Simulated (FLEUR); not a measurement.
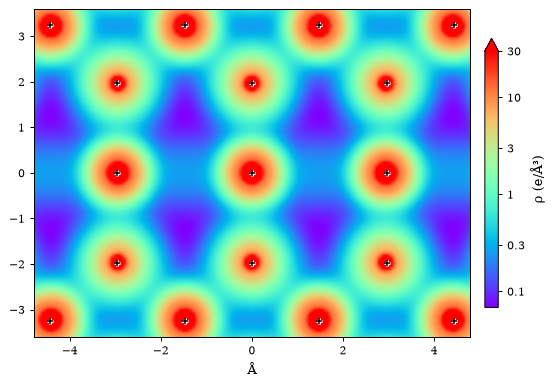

The total electron density on a plane through atoms (crosses mark nuclei in the plane).

Level of theory: Kohn-Sham DFT of a periodic cell, PBEsol, all-electron in FLEUR MaX-R8.1 (later development tree).

Candidates:
A. TiO$_{2}$, a = 4.60 Å, b = 4.60 Å, c = 2.96 Å, α = 90.00°, β = 90.00°, γ = 90.00°. Space group P4₂/mnm; a cell that goes back to a database of computed crystals (as listed there, or changed since), not necessarily the ambient phase.
B. Ir, a = 2.71 Å, b = 2.71 Å, c = 3.75 Å, α = 90.00°, β = 90.00°, γ = 90.00°. Space group I4/mmm; changed on purpose from its base cell (strain component 3 = -0.02).
C. Pd, a = 3.76 Å, b = 3.76 Å, c = 3.76 Å, α = 90.00°, β = 90.00°, γ = 90.00°. Space group Fm-3m.

Q: Which candidate gave the map?

A: Candidate A: TiO$_{2}$ on the (11̄0) plane of the conventional cell, which holds Ti and O. Ti–O (1.98 Å): the density is about 0.66 e/Å³ at the midpoint.

Timing: 3 timed runs behind this (PBEsol single point) needed 11 s to 2.2 min of wall time each, on 1 to 4 threads or MPI ranks of AMD EPYC 7R43 (Zen 3) or Arm Neoverse V2. The hosts were shared with other jobs, which can slow a run.
